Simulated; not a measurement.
# HfS3 (slab): what the fields show

The calculation's input:

```
crystal:
  lattice:
    - [3.5812588009, 0.0, 0.0]
    - [0.0, 5.069570649, 0.0]
    - [0.0, 0.0, 37.797912402]
  atoms:
    - { symbol: S, position: [0.25, 0.6303663216, 0.4222768146] }
    - { symbol: S, position: [0.25, 0.2163563286, 0.4222790699] }
    - { symbol: Hf, position: [0.75, 0.4233694067, 0.46344996] }
    - { symbol: S, position: [0.75, 0.9233728531, 0.4872849672] }
    - { symbol: S, position: [0.25, 0.4233762103, 0.5127150328] }
    - { symbol: Hf, position: [0.25, 0.9233796567, 0.53655004] }
    - { symbol: S, position: [0.75, 0.1303927348, 0.5777209301] }
    - { symbol: S, position: [0.75, 0.7163827418, 0.5777231854] }
  periodic: [true, true, false]
basis:
  ecutwfc: 500
kpoints:
  mp_grid: { grid: [8, 6, 1] }
  band_path:
    path:
      - [0, 0, 0]
      - [0.5, 0, 0]
      - [0.5, 0.5, 0]
      - [0, 0.5, 0]
      - [0, 0, 0]
      - [0.5, 0.5, 0]
    npoints: 8
hamiltonian:
  xc: r2scan
scf:
  occupations: { method: gaussian, width: 0.02 }
output:
  forces: true
  stress: true
  eigenvalues: true
  populations: true
  write_density: true
  write_potential: true
  elf: true
  volumetric_format: npy
```

Run with:

```sh
dft run input.yaml --threads 2 --pin off --max-ram 6144MiB --backend cpu --events-out ev --progress --plain --runs-dir out
```

Not relaxed (largest force 0.3 eV/Å).

Level of theory: DFT r2SCAN, scalar-relativistic, plane waves, PAW.

In a PAW calculation such maps are meaningful between the atoms, not at the nuclei.

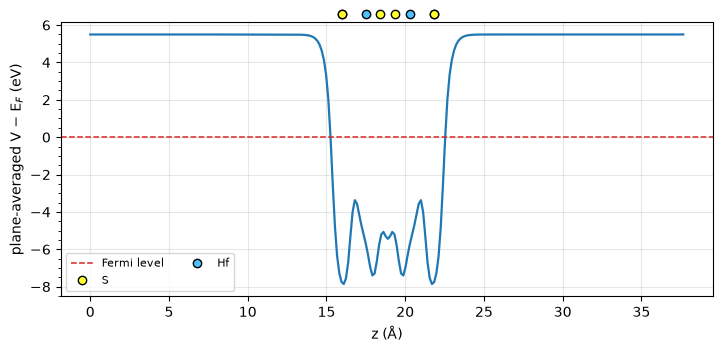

Figure 1. Plane average of the electrostatic potential energy of an electron across the slab. Circles mark the heights of the atoms.

Q: How far above the Fermi level of the calculation is the vacuum level?

A: 5.5 eV. The slab has a gap, so where the Fermi level lies in it, or at its edge, is a convention, and this isn't a work function in the metallic sense.

Q: What are the slab's thickness and the vacuum gap?

A: The outermost nuclei are 5.9 Å apart, in 6 atomic planes; the rest of the cell's height, 31.9 Å, is vacuum.

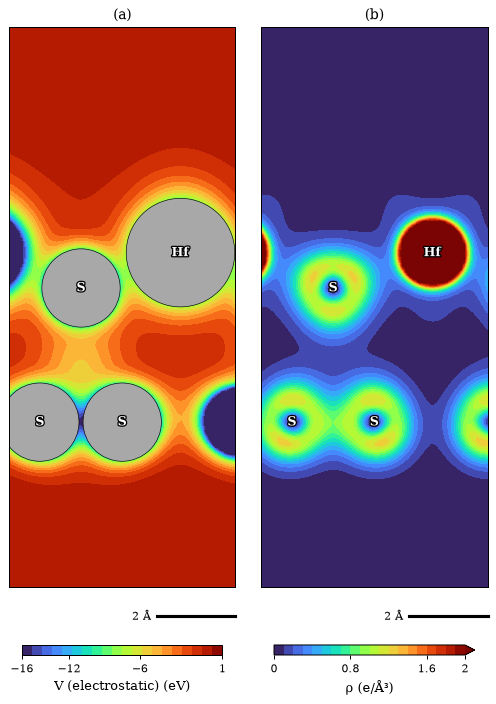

Figure 2. (a) electrostatic potential (local pseudopotential plus Hartree) felt by an electron; (b) valence electron density on the (100) plane of the calculation cell, a cut from vacuum to vacuum. Grey discs cover the atomic cores in the potential map.

Q: Interpret the plot.

A:
- Atoms in the plane: S and Hf.
- S–S (2.10 Å): the density is about 0.9 e/Å³ at the midpoint.
- Hf–S (2.69 Å): ρ at the midpoint is about 0.35 e/Å³.
- The density dies away to nearly zero in the vacuum.
- Outside the cores the potential energy rises away from the atoms and is highest in the vacuum; its zero is arbitrary.

Run time: the r2SCAN single point behind this (8 atoms in its input) took 60 s (wall time) on 2 threads (processor not recorded). The program was a development build.
